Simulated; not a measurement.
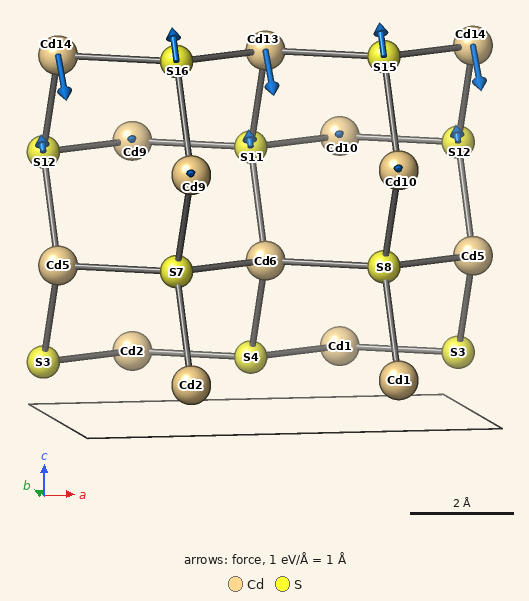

Starting geometry of a slab of composition CdS (cut from the F-43m phase) with the computed forces as blue arrows. Style: ball-and-stick. Shown: the cell of the calculation, outlined in the plane, without the vacuum (origin shifted), slightly off an axis.

Case: clean slab, lower planes held. The slab is the (1 1 0) face of CdS. 8 atoms are held fixed.

The calculation used DFT PBE+D3(BJ), scalar-relativistic, plane waves, PAW.

Input
```yaml
crystal:
  lattice:
    - [8.2750818194, 0.0, 0.0]
    - [0.0, 5.8513664694, 0.0]
    - [0.0, 0.0, 22.2063113646]
  atoms:
    - { symbol: Cd, position: [0.25, 0.5, 0.3602579406] }
    - { symbol: Cd, position: [0.75, 0.5, 0.3602579406] }
    - { symbol: S, position: [0.5, 0.25, 0.3602579406] }
    - { symbol: S, position: [0.0, 0.25, 0.3602579406] }
    - { symbol: Cd, position: [0.5, 0.0, 0.4534193135] }
    - { symbol: Cd, position: [0.0, 0.0, 0.4534193135] }
    - { symbol: S, position: [0.75, 0.75, 0.4534193135] }
    - { symbol: S, position: [0.25, 0.75, 0.4534193135] }
    - { symbol: Cd, position: [0.75, 0.5, 0.5465806865] }
    - { symbol: Cd, position: [0.25, 0.5, 0.5465806865] }
    - { symbol: S, position: [0.0, 0.25, 0.5465806865] }
    - { symbol: S, position: [0.5, 0.25, 0.5465806865] }
    - { symbol: Cd, position: [0.0, 0.0, 0.6397420594] }
    - { symbol: Cd, position: [0.5, 0.0, 0.6397420594] }
    - { symbol: S, position: [0.25, 0.75, 0.6397420594] }
    - { symbol: S, position: [0.75, 0.75, 0.6397420594] }
basis:
  ecutwfc: 420
kpoints:
  mp_grid: { grid: [2, 3, 1] }
hamiltonian:
  xc: pbe
  dispersion: d3bj
scf:
  occupations: { method: gaussian, width: 0.05 }
output:
  forces: true
  eigenvalues: true
  write_density: true
  write_potential: true
  elf: true
  volumetric_format: npy
relax:
  adjacent_minimum: "off"
  f_tol: 0.03
  max_steps: 70
  constraints: [{ sites: [0, 1, 2, 3, 4, 5, 6, 7] }]
efield:
  axis: 3
  dipole_correction: true
  ramp_width: 0.04
```

Launched with:
```bash
dft run input.yaml --threads 4 --pin off --max-ram 12288MiB --backend cpu --events-out ev --progress --plain --runs-dir out
```

Is this structure relaxed? If not, where do the atoms go?

Answer. It isn't relaxed: the largest force vector, on Cd atoms, is 1.15 eV/Å. The final displacements follow the starting forces only in part (cosine between the two patterns 0.82). The largest moves, 0.55 Å, are those of Cd13 and Cd14. Cd13 goes at 42° to the normal (−c side). Largest moves by element: Cd 0.55 Å, S 0.21 Å. The lattice vectors keep their values. Near-neighbour distances that change, for instance: Cd13–S15 2.534 → 2.468 Å, S7–Cd9 2.534 → 2.590 Å, S11–Cd13 2.534 → 2.483 Å, Cd5–S12 2.534 → 2.552 Å. Bond angles that change, for instance: Cd10–S15–Cd13 109.5° → 93.0°, Cd5–S12–Cd14 109.5° → 96.1°, S11–Cd13–S15 109.5° → 121.7°. Over 4 geometry steps the energy falls by 0.695 eV per cell of the calculation. The largest force component left free by the constraints goes from 0.83 to 0.013 eV/Å.

A run of the PBE+D3(BJ) relaxation behind this (16 atoms in its input) needed 27 s on 4 threads of AMD EPYC 9R45 (Zen 5), with a peak memory of 2.2 GiB. The host was shared, and the program was a development build.
